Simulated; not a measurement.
# ScB2: geometry relaxation

The run: geometry relaxation of ScB2 (3 atoms in the cell). Method and program: DFT PBEsol, scalar-relativistic, plane waves, PAW, no spin polarisation.

The structure derives from an entry of the Crystallography Open Database. It belongs to a series of runs on one base structure; here: volume × 1.02, shape and atoms relaxed.

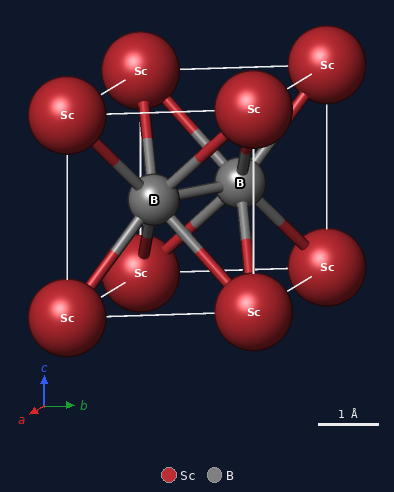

*The structure as given in the input (ball-and-stick view of the cell of the calculation, seen slightly off an axis). An atom can appear more than once, as a periodic image.*

Near neighbours in the periodic cell (some may lie outside the picture): Sc has 12 B at 2.53 Å; B has 3 B at 1.82 Å and 6 Sc at 2.53 Å.

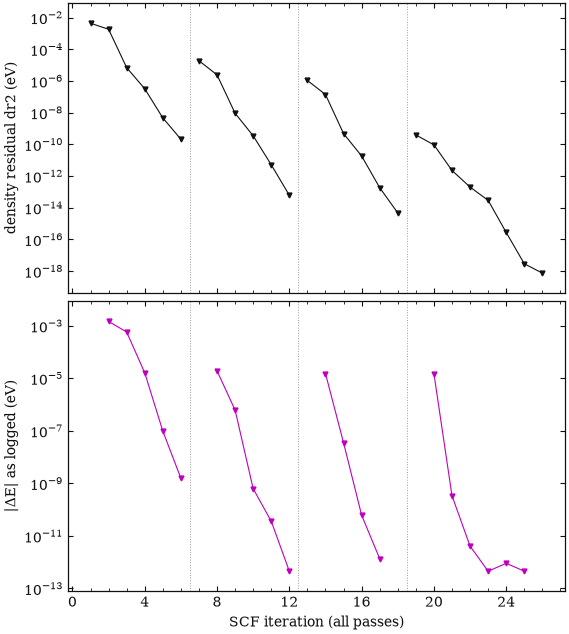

*Convergence of the self-consistent field: density residual dr2 and size of the energy change against the SCF iteration. The dotted lines part the SCF passes of the relaxation: geometry steps, rejected trials and re-solves on a re-selected basis.*

The passes take 6, 6, 6 and 8 iterations.

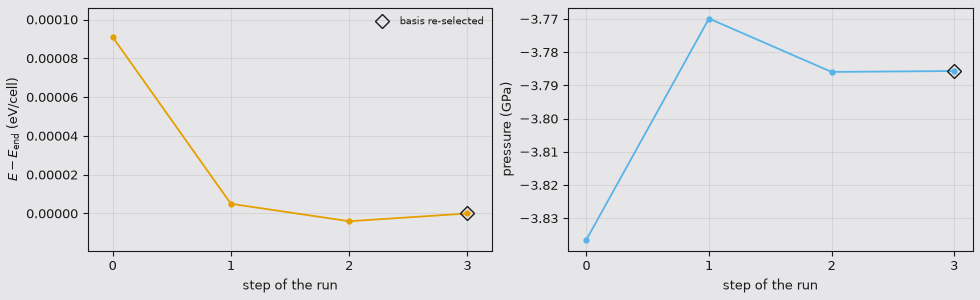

*Progress of the relaxation, step by step (the first geometry is step 0 here and step 1 in the log).*

After 2 geometry steps the energy has fallen by 0.1 meV per cell of the calculation. All forces vanish by symmetry, so only the cell relaxes. Pressure: −3.84 GPa at the start and −3.79 GPa at the end. The atoms keep their places relative to the cell (all moves are under 0.005 Å). The space group stays P6/mmm (No. 191). A last SCF at the same geometry on a re-selected plane-wave basis shifts the energy by +0.0 meV per cell of the calculation. (Atoms are counted from 1 in the order of the input.)

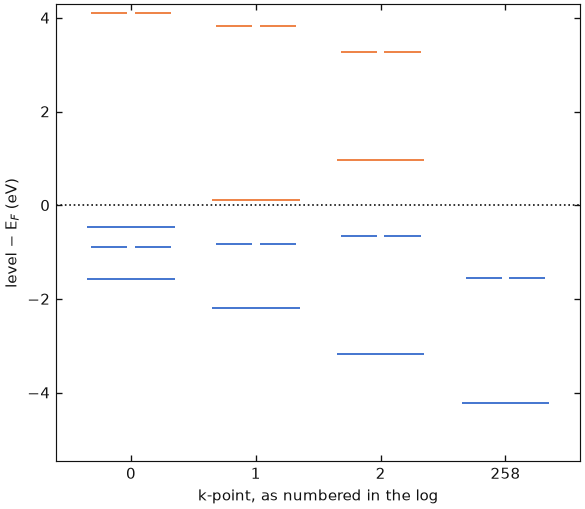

*Kohn–Sham levels near the Fermi level (dotted) at the few k-points that the log prints; levels within 0.02 eV of each other stand side by side.*

The system is metallic on the full mesh.

The input and output of the run follow.

**Input file**
```yaml
crystal:
  lattice:
    - [3.1458289734, 0.0, 0.0]
    - [-1.5729144867, 2.7243678069, 0.0]
    - [0.0, 0.0, 3.51129288]
  atoms:
    - { symbol: Sc, position: [0.0, 0.0, 0.0] }
    - { symbol: B, position: [0.3333333333, 0.6666666667, 0.5] }
    - { symbol: B, position: [0.6666666667, 0.3333333333, 0.5] }
basis:
  ecutwfc: 420
kpoints:
  mp_grid: { grid: [18, 18, 12] }
hamiltonian:
  xc: pbesol
scf:
  occupations: { method: fermi_dirac, width: 0.15 }
output:
  forces: true
  stress: true
  eigenvalues: true
relax:
  adjacent_minimum: "off"
  f_tol: 0.001
  max_steps: 60
  cell: { stress_tol: 0.01, fix: [volume] }
```

Run as:
```bash
dft run input.yaml --threads 1 --pin off --max-ram 3072MiB --backend cpu --events-out ev --progress --plain --runs-dir out
```

**What the program printed**
```
Engine: dft, aarch64-unknown-linux-gnu
Pseudopotentials: kind: paw
Pseudopotential: Sc, paw, valence charge 11, recommended cutoff 420 eV (normal), Sc.paw
Pseudopotential: B, paw, valence charge 3, recommended cutoff 420 eV (normal), B.paw
Functional definition: PBEsol
  exchange = pbesol_x
  correlation = pbesol_c
Crystal: 3 atoms, lattice volume = 30.093 Å³
Basis set: ecut = 420 eV, 563 PW (Γ), exchange–correlation on 48×48×48 points (8 copies of the dense FFT grid, shifted against one another)
Bands: 13, of which v1, the nominal top of the filled ones, is band 9 counted from 1 (8 counted from 0)
Symmetry: 24 space group operations
Space group: P6/mmm (ITA 191), of the structure as read, at distance tolerance 3.1e-5 Å
k-points: 259 of 3888
Non-local potential: Sc, projectors of the file, l = 0: 3, l = 1: 2, l = 2: 3, l = 3: 1
Non-local potential: B, projectors of the file, l = 0: 2, l = 1: 2, l = 2: 1
PAW form: soft (Blöchl's): semilocal exchange-correlation on the pseudo side does not see the compensation charge
PAW frozen core: Sc, regenerated for the run's functional, and the local potential with it (the file was generated under x = pbe(κ = 0.804, μ = 0.2195149727645171), c = pbe(β = 0.06672455060314922))
PAW frozen core: B, regenerated for the run's functional, and the local potential with it (the file was generated under x = pbe(κ = 0.804, μ = 0.2195149727645171), c = pbe(β = 0.06672455060314922))
PAW one-centre angular grid: Sc, 590 points (default); XC on 64 Gauss nodes
PAW one-centre angular grid: B, 110 points (default); XC on 64 Gauss nodes
Initial density: superposition of atomic densities (neutral atoms: chi_scale 0, normalization atom), corrected by the library's trained network
Initial wavefunctions: pseudopotential atomic-orbital guess
Functional: x = pbesol(κ = 0.804, μ = 0.12345679012345678), c = pbesol(β = 0.046)
SCF iter   1: F=—  HF=-2419.417230 eV  |F-HF|=—  |Δ(HF+E_count)|=         —  Δρ=3.92e-3  dr2=4.39e-3  ethr=1.77e-3  ⟨swp⟩=4.3  Hψ=16214  notcnv=0
preconditioner: auto → none  [metal: Δε(μ)=0.028 eV  Ē_g=8.317 eV  σ=0.150 eV  W_gap=0.05  n_scr=8 (ndim 8)  ℏωp=20.3 eV  f_vac=0.000  D(μ)=0.91/eV (n_scr^D=8)  sad-step TF]
SCF iter   2: F=—  HF=-2419.415752 eV  |F-HF|=—  |Δ(HF+E_count)|=   1.48e-3  Δρ=2.23e-3  dr2=1.84e-3  ethr=2.58e-5  ⟨swp⟩=1.3  Hψ=5890  notcnv=0
SCF iter   3: F=—  HF=-2419.415170 eV  |F-HF|=—  |Δ(HF+E_count)|=   5.82e-4  Δρ=2.10e-4  dr2=6.95e-6  ethr=1.08e-5  ⟨swp⟩=2.2  Hψ=4451  notcnv=0
SCF iter   4: F=—  HF=-2419.415153 eV  |F-HF|=—  |Δ(HF+E_count)|=   1.63e-5  Δρ=4.17e-5  dr2=3.23e-7  ethr=4.09e-8  ⟨swp⟩=2.6  Hψ=5543  notcnv=0
iter 5 did not close the SCF: its close was put off for the readings that it lacked (scf_convergence_deferred on its scf_iter line)
SCF iter   5: F=-2419.415154 eV  HF=-2419.415154 eV  |F-HF|=3.63e-9  |Δ(HF+E_count)|=   9.89e-8  Δρ=3.25e-6  dr2=4.70e-9  ethr=1.90e-9  ⟨swp⟩=2.2  Hψ=4513  notcnv=0
SCF iter   6: F=-2419.415154 eV  HF=-2419.415154 eV  |F-HF|=1.45e-10  |Δ(HF+E_count)|=   1.57e-9  Δρ=8.38e-7  dr2=2.11e-10  ethr=2.77e-11  ⟨swp⟩=2.0  Hψ=9861  notcnv=0
SCF 1 converged in 6 iterations: F = -2419.415154 eV  dr2 = 2.11e-10
  greatest PAW one-centre occupation: 0.998 electrons in one spin orbital (limit 2), on the Sc atom at site 0 (counted from 0), in its partial waves of l = 0
relax step   1: F+E_penalty+E_count = -2419.41515359 eV  Δ(F+E_penalty+E_count) = +0.000e0 eV  max|allowed force component| = 1.604e-16 eV/Å  Δτ_max = 0.0000 Å  P = -3.836 GPa  Ω = 30.093 Å³  fix = [volume]  reactions: volume -3.836 GPa  (6 SCF iters, dr2 threshold 1.00e-7 eV, accepted)
Initial density: handed on by an earlier stage of this run
Initial wavefunctions: those handed on with the density
iter 1 solved again at ethr=9.94e-8 eV; its pass at ethr=3.10e-3 eV (dr2=1.69e-5 eV) is discarded
SCF iter   1: F=—  HF=-2419.415260 eV  |F-HF|=—  |Δ(HF+E_count)|=         —  Δρ=2.39e-4  dr2=1.90e-5  ethr=9.94e-8  ⟨swp⟩=2.1  Hψ=21503  notcnv=0
preconditioner: auto → none  [metal: Δε(μ)=0.027 eV  Ē_g=8.318 eV  σ=0.150 eV  W_gap=0.04  n_scr=8 (ndim 8)  ℏωp=20.3 eV  f_vac=0.000  D(μ)=0.91/eV (n_scr^D=8)]
SCF iter   2: F=—  HF=-2419.415240 eV  |F-HF|=—  |Δ(HF+E_count)|=   1.94e-5  Δρ=9.19e-5  dr2=2.43e-6  ethr=9.94e-8  ⟨swp⟩=1.9  Hψ=4158  notcnv=0
iter 3 did not close the SCF: its close was put off for the readings that it lacked (scf_convergence_deferred on its scf_iter line)
SCF iter   3: F=-2419.415240 eV  HF=-2419.415240 eV  |F-HF|=1.36e-9  |Δ(HF+E_count)|=   6.19e-7  Δρ=9.57e-6  dr2=9.16e-9  ethr=1.43e-8  ⟨swp⟩=2.1  Hψ=4274  notcnv=0
iter 4 did not close the SCF: its close was put off for the readings that it lacked (scf_convergence_deferred on its scf_iter line)
SCF iter   4: F=-2419.415240 eV  HF=-2419.415240 eV  |F-HF|=2.32e-11  |Δ(HF+E_count)|=  6.29e-10  Δρ=1.58e-6  dr2=3.48e-10  ethr=5.39e-11  ⟨swp⟩=2.2  Hψ=5022  notcnv=0
iter 5 did not close the SCF: its close was put off for the readings that it lacked (scf_convergence_deferred on its scf_iter line)
SCF iter   5: F=-2419.415240 eV  HF=-2419.415240 eV  |F-HF|=0.00e0  |Δ(HF+E_count)|=  3.64e-11  Δρ=1.63e-7  dr2=5.15e-12  ethr=2.05e-12  ⟨swp⟩=2.6  Hψ=5550  notcnv=0
SCF iter   6: F=-2419.415240 eV  HF=-2419.415240 eV  |F-HF|=4.55e-13  |Δ(HF+E_count)|=  4.55e-13  Δρ=1.77e-8  dr2=6.17e-14  ethr=1.00e-12  ⟨swp⟩=1.0  Hψ=7838  notcnv=0
SCF 2 converged in 6 iterations: F = -2419.415240 eV  dr2 = 6.17e-14
relax step   2: F+E_penalty+E_count = -2419.41523984 eV  Δ(F+E_penalty+E_count) = -8.625e-5 eV  max|allowed force component| = 2.159e-16 eV/Å  Δτ_max = 0.0000 Å  P = -3.770 GPa  Ω = 30.093 Å³  energy of the carried Pulay correction = +1.317e-6 eV  fix = [volume]  reactions: volume -3.770 GPa  (6 SCF iters, dr2 threshold 3.00e-7 eV, accepted)
iter 1 solved again at ethr=5.57e-9 eV; its pass at ethr=3.10e-3 eV (dr2=9.47e-7 eV) is discarded
SCF iter   1: F=—  HF=-2419.415264 eV  |F-HF|=—  |Δ(HF+E_count)|=         —  Δρ=5.73e-5  dr2=1.08e-6  ethr=5.57e-9  ⟨swp⟩=2.1  Hψ=21499  notcnv=0
preconditioner: auto → none  [metal: Δε(μ)=0.028 eV  Ē_g=8.316 eV  σ=0.150 eV  W_gap=0.05  n_scr=8 (ndim 8)  ℏωp=20.3 eV  f_vac=0.000  D(μ)=0.91/eV (n_scr^D=8)]
SCF iter   2: F=—  HF=-2419.415249 eV  |F-HF|=—  |Δ(HF+E_count)|=   1.53e-5  Δρ=2.21e-5  dr2=1.40e-7  ethr=5.57e-9  ⟨swp⟩=2.0  Hψ=4277  notcnv=0
iter 3 did not close the SCF: its close was put off for the readings that it lacked (scf_convergence_deferred on its scf_iter line)
SCF iter   3: F=-2419.415249 eV  HF=-2419.415249 eV  |F-HF|=1.10e-10  |Δ(HF+E_count)|=   3.53e-8  Δρ=2.25e-6  dr2=4.79e-10  ethr=8.25e-10  ⟨swp⟩=2.1  Hψ=4321  notcnv=0
iter 4 did not close the SCF: its close was put off for the readings that it lacked (scf_convergence_deferred on its scf_iter line)
SCF iter   4: F=-2419.415249 eV  HF=-2419.415249 eV  |F-HF|=9.09e-13  |Δ(HF+E_count)|=  6.18e-11  Δρ=3.66e-7  dr2=1.85e-11  ethr=2.82e-12  ⟨swp⟩=2.2  Hψ=5144  notcnv=0
iter 5 did not close the SCF: its close was put off for the readings that it lacked (scf_convergence_deferred on its scf_iter line)
SCF iter   5: F=-2419.415249 eV  HF=-2419.415249 eV  |F-HF|=0.00e0  |Δ(HF+E_count)|=  1.36e-12  Δρ=3.48e-8  dr2=1.85e-13  ethr=1.00e-12  ⟨swp⟩=1.0  Hψ=3367  notcnv=0
SCF iter   6: F=-2419.415249 eV  HF=-2419.415249 eV  |F-HF|=4.55e-13  |Δ(HF+E_count)|=    0.00e0  Δρ=4.92e-9  dr2=4.70e-15  ethr=1.00e-12  ⟨swp⟩=1.0  Hψ=7793  notcnv=0
SCF 3 converged in 6 iterations: F = -2419.415249 eV  dr2 = 4.70e-15
relax step   3: F+E_penalty+E_count = -2419.41524898 eV  Δ(F+E_penalty+E_count) = -9.142e-6 eV  max|allowed force component| = 1.542e-16 eV/Å  Δτ_max = 0.0000 Å  P = -3.786 GPa  Ω = 30.093 Å³  energy of the carried Pulay correction = +1.000e-6 eV  fix = [volume]  reactions: volume -3.786 GPa  (6 SCF iters, dr2 threshold 5.65e-8 eV, accepted)
Initial wavefunctions: pseudopotential atomic-orbital guess (no wavefunctions were taken with the density)
iter 1 solved again at ethr=6.52e-9 eV; its pass at ethr=3.10e-3 eV (dr2=1.11e-6 eV) is discarded
SCF iter   1: F=—  HF=-2419.415260 eV  |F-HF|=—  |Δ(HF+E_count)|=         —  Δρ=3.65e-6  dr2=3.96e-10  ethr=6.52e-9  ⟨swp⟩=3.0  Hψ=26208  notcnv=0
preconditioner: auto → none  [metal: Δε(μ)=0.028 eV  Ē_g=8.317 eV  σ=0.150 eV  W_gap=0.05  n_scr=8 (ndim 8)  ℏωp=20.3 eV  f_vac=0.000  D(μ)=0.91/eV (n_scr^D=8)]
SCF iter   2: F=—  HF=-2419.415245 eV  |F-HF|=—  |Δ(HF+E_count)|=   1.51e-5  Δρ=1.80e-6  dr2=9.34e-11  ethr=2.33e-12  ⟨swp⟩=2.0  Hψ=5653  notcnv=0
SCF iter   3: F=—  HF=-2419.415245 eV  |F-HF|=—  |Δ(HF+E_count)|=  3.39e-10  Δρ=2.32e-7  dr2=2.26e-12  ethr=1.00e-12  ⟨swp⟩=1.0  Hψ=3367  notcnv=0
iter 4 did not close the SCF: its close was put off for the readings that it lacked (scf_convergence_deferred on its scf_iter line)
SCF iter   4: F=-2419.415245 eV  HF=-2419.415245 eV  |F-HF|=4.55e-13  |Δ(HF+E_count)|=  4.09e-12  Δρ=5.08e-8  dr2=2.02e-13  ethr=1.00e-12  ⟨swp⟩=1.0  Hψ=3367  notcnv=0
iter 5 did not close the SCF: its close was put off for the readings that it lacked (scf_convergence_deferred on its scf_iter line)
SCF iter   5: F=-2419.415245 eV  HF=-2419.415245 eV  |F-HF|=4.55e-13  |Δ(HF+E_count)|=  4.55e-13  Δρ=1.94e-8  dr2=2.94e-14  ethr=1.00e-12  ⟨swp⟩=1.0  Hψ=3367  notcnv=0
iter 6 did not close the SCF: its close was put off for the readings that it lacked (scf_convergence_deferred on its scf_iter line)
SCF iter   6: F=-2419.415245 eV  HF=-2419.415245 eV  |F-HF|=0.00e0  |Δ(HF+E_count)|=  9.09e-13  Δρ=1.83e-9  dr2=2.76e-16  ethr=1.00e-12  ⟨swp⟩=1.0  Hψ=3367  notcnv=0
iter 7 did not close the SCF: its close was put off for the readings that it lacked (scf_convergence_deferred on its scf_iter line)
SCF iter   7: F=-2419.415245 eV  HF=-2419.415245 eV  |F-HF|=9.09e-13  |Δ(HF+E_count)|=  4.55e-13  Δρ=1.29e-10  dr2=2.93e-18  ethr=1.00e-12  ⟨swp⟩=1.0  Hψ=3367  notcnv=0
SCF iter   8: F=-2419.415245 eV  HF=-2419.415245 eV  |F-HF|=4.55e-13  |Δ(HF+E_count)|=    0.00e0  Δρ=1.02e-10  dr2=7.56e-19  ethr=1.00e-12  ⟨swp⟩=1.1  Hψ=7784  notcnv=0
SCF 4 converged in 8 iterations: F = -2419.415245 eV  dr2 = 7.56e-19
relax step   4: F+E_penalty+E_count = -2419.41524485 eV  Δ(F+E_penalty+E_count) = +4.129e-6 eV  max|allowed force component| = 1.480e-16 eV/Å  Δτ_max = 0.0000 Å  P = -3.786 GPa  Ω = 30.093 Å³  fix = [volume]  reactions: volume -3.786 GPa  stress off target by 1.80e-3 GPa on what of the cell is left free  SCF on the basis re-selected at this cell (its energy is not comparable with the rows above)  (8 SCF iters)
basis re-selected at this cell: Δ(F+E_penalty+E_count) = +4.129e-6 eV, ΔP = +0.000 GPa vs the last step (what re-selecting the basis moved, of the pressure what is left beyond the Pulay correction that the steps carried, after the strain that the cell walked since its last selection, with what the two solves' SCF thresholds leave and, on support functions, any second-order correction that the steps lacked; it is no measure of the basis error at this ecutwfc). This SCF's stress stands 1.80e-3 GPa from its target on what of the cell is left free (relax.cell.stress_tol is 1.00e-2 GPa) and its largest allowed force component is 1.48e-16 eV/Å (relax.f_tol is 1.00e-3 eV/Å): within both
SCF converged after 8 iterations
Free energy (F): -2419.415245 eV
Harris-Foulkes:  -2419.415245 eV  (|F-HF|=4.55e-13)
Internal energy: -2419.349007 eV  (E = F + TS)
E sigma→0 (E₀):  -2419.382126 eV
Entropy (-TS):   -0.066238 eV (-22.079 meV/atom)
Fermi energy:    12.026645 eV
--- Per-component energies (eV) ---
  E_band       = -90.980141
  E_kinetic    = 361.543005
  E_local      = -735.088421  (includes V_loc(G=0)·N_el)
  E_nonlocal   = 104.921568
  E_hartree    = 253.267509
  E_xc         = -169.658462
  E_vxc        = -207.924688  (∫ρ·V_xc dr)
  E_paw        = -1082.714856  (= ΣΔE_a)
  E_vpaw       = -120.966623  (= ΣTr[D̂ρ^β])
  E_aug_tail   = 0.000001  (compensation charges beyond the density's cutoff)
  E_ewald      = -1151.777798
  E_core_change = 0.158447  (= ΣΔE_core)
  E_smearing   = -0.066238  (= −TS)
  E_closure    = 0.000000  (closes the sum)
  Σ components = -2419.415245   (vs F -2419.415245, Δ=0.00e0)
--- Forces (eV/Å), atoms counted from 1 ---
  atom   1  Sc     0.00000000     0.00000000     0.00000000
  atom   2  B      0.00000000    -0.00000000     0.00000000
  atom   3  B      0.00000000     0.00000000     0.00000000
  max |Σ_I F_I| component: 7.40e-17 eV/Å
--- Stress (GPa, compression-positive) ---
       -3.786555       0.000000       0.000000
        0.000000      -3.786555       0.000000
        0.000000       0.000000      -3.783858
  P = ⅓ Tr σ = -3.7857 GPa (-37.857 kbar)
--- Band table (eV; the first three rows and the last of 259) ---
  k-point 0: bands = ["-35.9944", "-14.8229", "-14.5047", "-14.5047", "0.4200", "10.4472", "11.1324", "11.1324", "11.5559", "16.1292", "16.1292", "16.8966", "16.8966"]
  k-point 1: bands = ["-35.9937", "-14.8360", "-14.5038", "-14.5038", "0.4987", "9.8237", "11.1903", "11.1903", "12.1372", "15.8432", "15.8432", "16.7551", "16.7551"]
  k-point 2: bands = ["-35.9916", "-14.8718", "-14.5014", "-14.5014", "0.7251", "8.8518", "11.3606", "11.3606", "12.9946", "15.2928", "15.2928", "16.3656", "16.3656"]
  k-point 258: bands = ["-35.9033", "-14.8652", "-14.8394", "-14.8394", "4.9690", "4.9690", "7.8112", "10.4813", "10.4813", "16.5675", "17.9086", "17.9086", "18.3240"]
--- Relaxed structure (3 steps of the walk, 3 accepted, 1 SCFs on fresh bases) ---
  F+E_penalty+E_count = -2419.41524485 eV   max|allowed force component| = 1.480e-16 eV/Å   (the final SCF, on the basis selected at the relaxed cell)
  cell:  # Å, volume = 30.0932 Å³
    - [3.143609035102297, 0.0, 0.0]
    - [-1.5718045175511486, 2.7224452839648765, 0.0]
    - [0.0, 0.0, 3.5162538059074526]
  atoms:
    - { symbol: Sc, position: [4.556751333303708e-37, -5.8910607306779514e-36, 0.0] }
    - { symbol: B, position: [0.33333333333333326, 0.6666666666666665, 0.5] }
    - { symbol: B, position: [0.6666666666666666, 0.33333333333333326, 0.5] }
```

**Trajectory as extended XYZ (Å, eV, eV/Å), 4 frames, from step=1 to step=4**
```
3
Lattice="3.1458 0.0000 0.0000 -1.5729 2.7244 0.0000 0.0000 0.0000 3.5113" Properties=species:S:1:pos:R:3:forces:R:3 step=1 energy=-2419.41515 pressure_GPa=-3.84
Sc    0.0000    0.0000    0.0000    0.0000   0.0000   0.0000
B     0.0000    1.8162    1.7556    0.0000   0.0000   0.0000
B     1.5729    0.9081    1.7556    0.0000   0.0000   0.0000
3
Lattice="3.1429 0.0000 0.0000 -1.5715 2.7218 0.0000 0.0000 0.0000 3.5178" Properties=species:S:1:pos:R:3:forces:R:3 step=2 energy=-2419.41524 pressure_GPa=-3.77
Sc    0.0000    0.0000    0.0000    0.0000   0.0000   0.0000
B     0.0000    1.8146    1.7589    0.0000   0.0000   0.0000
B     1.5715    0.9073    1.7589    0.0000   0.0000   0.0000
3
Lattice="3.1436 0.0000 0.0000 -1.5718 2.7224 0.0000 0.0000 0.0000 3.5163" Properties=species:S:1:pos:R:3:forces:R:3 step=3 energy=-2419.41525 pressure_GPa=-3.79
Sc    0.0000    0.0000    0.0000    0.0000   0.0000   0.0000
B     0.0000    1.8150    1.7581    0.0000   0.0000   0.0000
B     1.5718    0.9075    1.7581    0.0000   0.0000   0.0000
3
Lattice="3.1436 0.0000 0.0000 -1.5718 2.7224 0.0000 0.0000 0.0000 3.5163" Properties=species:S:1:pos:R:3:forces:R:3 step=4 energy=-2419.41525 pressure_GPa=-3.79
Sc    0.0000    0.0000    0.0000    0.0000   0.0000   0.0000
B     0.0000    1.8150    1.7581    0.0000   0.0000   0.0000
B     1.5718    0.9075    1.7581    0.0000   0.0000   0.0000
```

**Summary**

```json
{"quantity": "outcome", "value": "converged"}
{"quantity": "space group (tolerance 0.01 Å)", "value": "P6/mmm (191)"}
{"quantity": "electrons treated", "value": "17"}
{"quantity": "free energy", "value": "−2419.4152 eV"}
{"quantity": "Fermi energy", "value": "12.027 eV"}
{"quantity": "gap on the k-point mesh", "value": "none (metallic)"}
{"quantity": "pressure", "value": "−3.79 GPa"}
{"quantity": "final volume", "value": "30.09 Å³"}
{"quantity": "largest force (length of the vector) at the end", "value": "under 0.001 eV/Å"}
{"quantity": "final cell", "value": "a = 3.144 Å, b = 3.144 Å, c = 3.516 Å, α = 90.00°, β = 90.00°, γ = 120.00°"}
{"quantity": "hardware", "value": "1 thread of Arm Neoverse V2, 24 GiB of memory available, shared host"}
{"quantity": "wall time", "value": "19 s"}
{"quantity": "peak memory", "value": "0.4 GiB"}
```

**Notes**

Results for this metal are sensitive to the k-point mesh.
